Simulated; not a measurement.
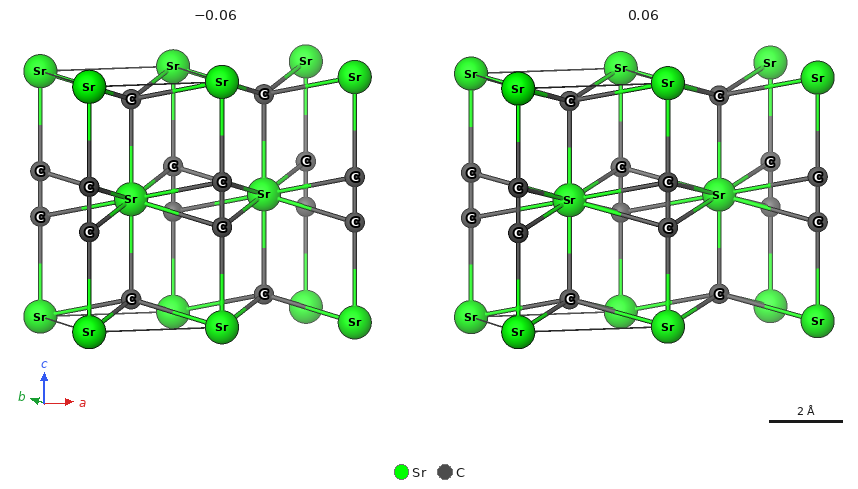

A crystal of SrC2 (set up in I4/mmm), under uniaxial strain along a (b, c and atoms relaxed), with energies (extrapolated to zero smearing) counted from the relaxed crystal, which is the row at zero. The picture shows the first and the last member. The picture is a ball-and-stick view of the cell of the calculation, repeated 2 × 1 × 1 with one cell outlined, seen slightly off an axis.

Computed with an electronic-structure code: DFT PBE, scalar-relativistic, plane waves, PAW. Settings: plane-wave cutoff 420 eV; k-point mesh 8 × 8 × 4; occupations gaussian; smearing width 0.02 eV; no spin polarisation; force threshold 0.008 eV/Å.

```csv
strain,energy (meV/atom),a (Å),b (Å),c (Å),band gap (eV)
−0.06,17.01,3.876,4.209,6.825,1.55
−0.04,7.37,3.958,4.179,6.820,1.60
−0.02,1.80,4.041,4.150,6.814,1.65
0.0,0.00,4.123,4.123,6.806,1.69
0.02,1.70,4.206,4.100,6.795,1.74
0.04,?,?,?,?,?
0.06,14.53,4.371,4.061,6.773,1.85
```

> One row is withheld. What does the calculation give there?

A parabola through three neighbouring rows (0.0, 0.02, 0.06) gives, with Lagrange weights, (−0.3333)(0.00) + (1.0000)(1.70) + (0.3333)(14.53) = 6.54 meV/atom. The calculation gives 6.63 meV/atom (a = 4.288 Å, b = 4.079 Å, c = 6.784 Å). The estimate is 0.09 meV/atom too low. For the gap a parabola through the rows 0.0, 0.02, 0.06 gives 1.79 eV, and the calculation 1.79 eV (semilocal gaps, lower than measured ones as a rule). From the first member to the last: C–Sr 2.930 → 3.049 Å, C–Sr 2.782 → 2.755 Å.

The whole series:

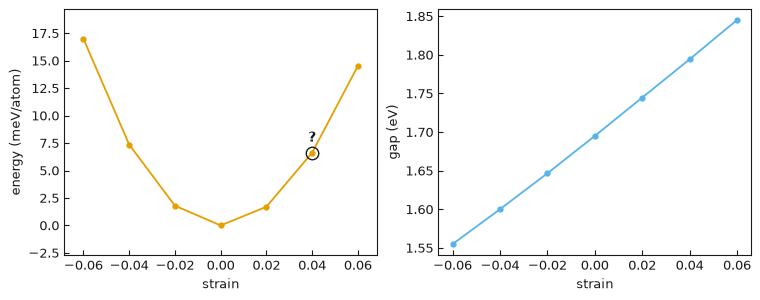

Wall times with 6 atoms in the input, where recorded: PBE single point, 5.6 s; PBE cell relaxation (6 runs), 56 to 88 s each. They ran on one thread (processor not recorded). Launch command of the longest: `dft run input.yaml --threads 1 --pin off --max-ram 1331MiB --backend cpu --events-out ev --progress --plain --runs-dir out`. This isn't a like-for-like benchmark. The program was a development build.
